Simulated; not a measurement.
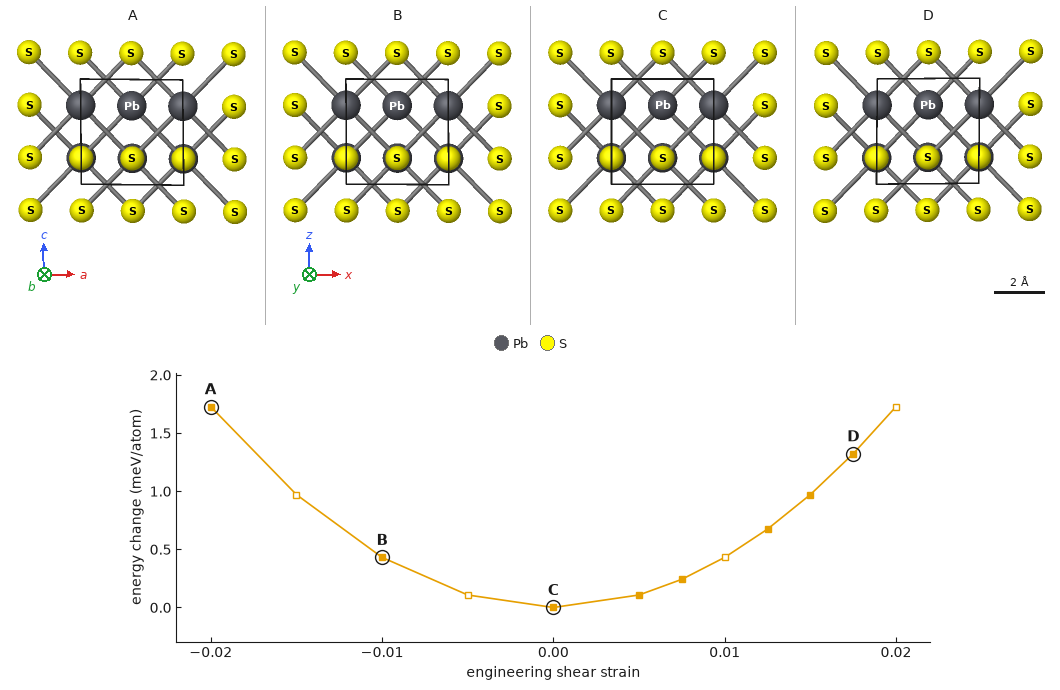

A scan of crystalline PbS (Cmcm): the cell is strained in shear in the xz plane, with the atoms kept at their fractional coordinates. x, y and z are the Cartesian axes of the input. The lettered frames are marked on the plot. Hollow markers are points alike by symmetry, not computed again. Style: ball-and-stick. Shown: the conventional cell (2 times the calculation's cell), repeated 1 × 1 × 1 with one cell outlined, along the b axis. Lengths and directions refer to the drawn axes.

These are results of an electronic-structure code, DFT PBEsol, scalar-relativistic, plane waves, PAW, not measurements. Settings: plane-wave cutoff 420 eV; k-point mesh 8 × 8 × 6; occupations gaussian; smearing width 0.05 eV; no spin polarisation. Energies (free energies at the smearing named) are counted from the cell as listed in its source, which wasn't relaxed.

Describe the profile.

Answer. Of the computed points the lowest is at the strain 0.00, 0.00 meV/atom. At the ends of the scan the energy is 1.73 meV/atom (−0.02) and 1.73 meV/atom (0.02). The unrelaxed reference is under a pressure of −1.9 GPa. The distortion takes the space group from Cmcm to C2/c. At the strain −0.02 the cell of the drawing goes β 90.0° → 91.1°.

Cost: 7 of the runs behind this (PBEsol single point; inputs of 4 atoms) took 7.6 to 10 s of wall time each (median 10 s), on one thread (processor not recorded). The program was a development build.
